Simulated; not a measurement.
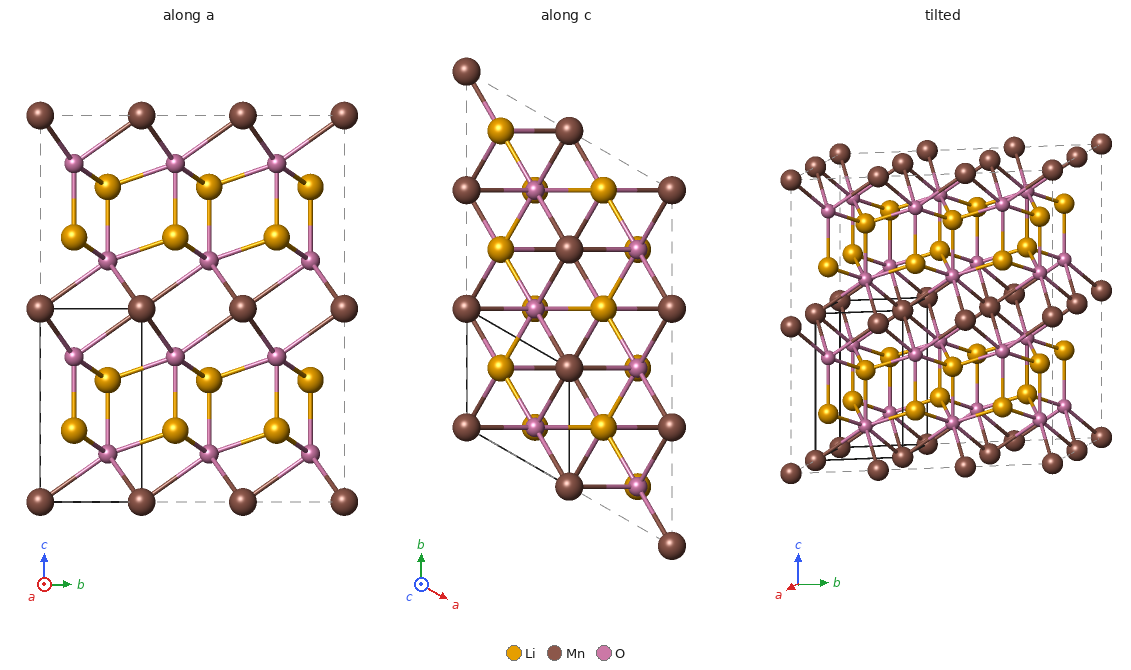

A ball-and-stick rendering, viewed along the a axis, along the c axis and slightly off an axis. The picture spans 2×3×2 cells, one conventional unit cell being drawn with solid lines.

- It has the composition Li2MnO2.
- It is primitive hexagonal, space group P-3m1 (No. 164).
- It belongs to the family called CaAl₂Si₂ type.
- One cell contains 2 Li, 1 Mn, 2 O, 5 atoms in all.
- Li is linked to four O in a tetrahedral arrangement. Each Mn atom is coordinated by six O in an octahedral arrangement. The O atoms are each bonded to four Li and three Mn.
- With all bonds counted the structure is a three-dimensional framework. Leaving out the bonds to Li, what remains is MnO2 layers parallel to (001).

Provenance: a structure as deposited in the Crystallography Open Database. Earlier steps of the study may have refined or changed the cell and positions. The program was used for an electronic-structure calculation on it.

Cost: the run behind this (5 atoms in its input, 2 SCF iterations) took 67 s on one thread (processor not recorded). The program was a development build.
